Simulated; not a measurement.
System: VInO₄, space group Cmcm (No. 63).

Structure:
```xyz
12
Lattice="2.8725 -4.2614 0.0000 2.8725 4.2614 0.0000 0.0000 0.0000 6.6440" Properties=species:S:1:pos:R:3 pbc="T T T"
V     2.8725   -1.1940    1.6610
V     2.8725    1.1940    4.9830
In    0.0000    0.0000    3.3220
In    0.0000    0.0000    0.0000
O     2.8725    2.1476    3.6260
O     2.8725   -2.1476    0.3040
O     2.8725   -2.1476    3.0181
O     2.8725    2.1476    6.3401
O     4.3485    0.2115    4.9830
O     1.3964   -0.2115    1.6610
O     4.3485   -0.2115    1.6610
O     1.3964    0.2115    4.9830
```

Method: Born effective charges by linear response at the zone centre, in units of the proton charge, Cartesian axes of the given cell; DFT, r2SCAN, plane waves, PAW. Level: r2SCAN, no spin polarisation.

periodic directions 3; potentials PAW; wave cutoff 500 eV; k mesh 4×4×4.

What does the calculation give for the mean Born effective charge of each atom? The cases: V 1; V 2; In 1; In 2; O 1; O 2; O 3; O 4; O 5; O 6; O 7; O 8.

In 1 and In 2 share the largest size, 3.82 e, and the charges add up to 0.00 e. O 5, O 6, O 7 and O 8 are equally anisotropic; for O 5: its diagonal components run from −3.35 to −1.48 e.

```csv
atom,mean Born effective charge (e),Born charge xx (e),Born charge zz (e)
V 1,3.74,4.240,3.382
V 2,3.74,4.240,3.382
In 1,3.82,3.955,3.642
In 2,3.82,3.955,3.642
O 1,-1.63,-0.746,-2.034
O 2,-1.63,-0.746,-2.034
O 3,-1.63,-0.746,-2.034
O 4,-1.63,-0.746,-2.034
O 5,-2.15,-3.352,-1.478
O 6,-2.15,-3.352,-1.478
O 7,-2.15,-3.352,-1.478
O 8,-2.15,-3.352,-1.478
```

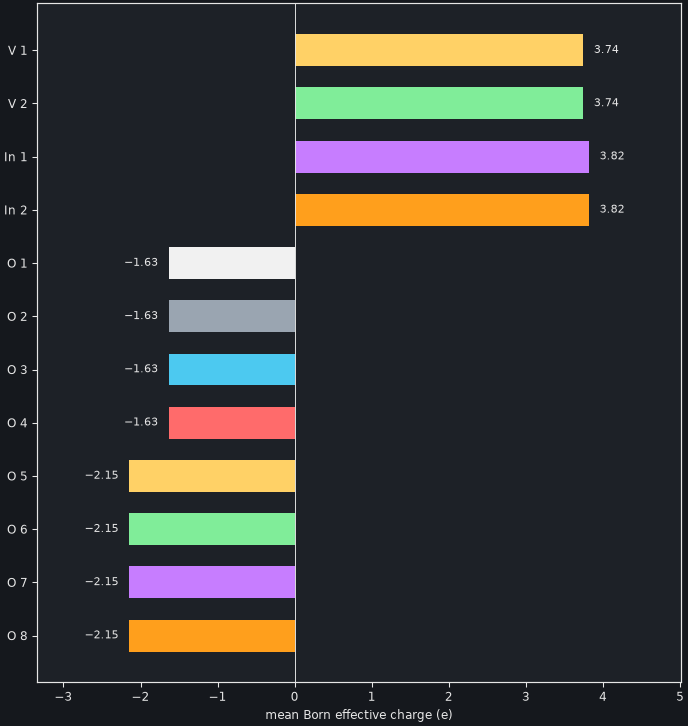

Limits of the calculation: empty bands loosely converged; reference bands not vouched for.

Time and hardware: the run behind this (12 atoms in its input) took 60 s of wall time on one NVIDIA H100 GPU, with 2 threads of AMD EPYC 7R13 (Zen 3). The host was shared, so the time is rough. The program was a development build.
